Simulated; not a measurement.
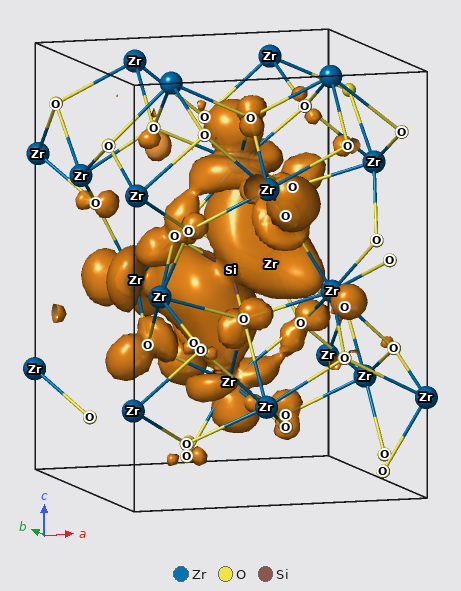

Interstitial Si in ZrO2 (48-site supercell, partly relaxed, largest force 0.86 eV/Å). Density of the Kohn–Sham states between −0.84 and −0.74 eV from the Fermi level (set midway between the highest filled and lowest empty level), scaled to one electron: orange surface at 0.006 1/Å³, in the supercell (defect at the centre) seen slightly off an axis.

Host space group P4_2/nmc; k mesh 2×2×1, Gaussian smearing of 0.05 eV; spin-polarised. The whole host distorts in the relaxation (its database cell isn't a minimum at this level), so more than the defect changes. The Si atom has relaxed 0.4 Å away from where it was put; distances are from its end position. Periodic copies of the defect are only 7.3 Å apart, so its states may overlap. The defect started at one place with small seeded moments; other sites and spin states weren't tried.

Level of theory: DFT PBE, scalar-relativistic, plane waves, PAW.

In a PAW calculation such maps are meaningful between the atoms, not at the nuclei.

Describe this state.

The summed density of these states is localised: about 80 % of it stands above the even share that like atoms far from the site hold, and about 30 % lies on the four atoms within 2.3 Å of the site, out of 49. The largest shares are on the Si atom at the site (20 %), two Zr atoms 2.6 Å from the site (20 % together), one O atom 2.4 Å from the site (under 10 %) and one Zr atom 2.7 Å from the site (under 10 %).
Shares are sums over atomic cells sized by the Bader volumes.
Projected on a minimal set of atomic orbitals, a measure other than the cells, its character is Zr 4d (45 %), O 2p (25 %) and Si 3p (25 %).
The window holds 2 spin-orbitals, filled.
The perfect supercell's gap on this k mesh is 4.0 eV (semilocal functionals narrow gaps, and a coarse mesh can miss the band edges).

Time and hardware: 4 timed runs behind this (inputs of 48 to 49 atoms; 1 unconverged or failed) lasted 3.9 s to 11 min of wall time each, on 4 threads of AMD EPYC 7R13 (Zen 3). Launch command: `dft run input.yaml --threads 4 --pin off --max-ram 10240MiB --backend cpu --events-out ev --progress --plain --runs-dir out`. The machines were shared, so the times are rough. The program was a development build.
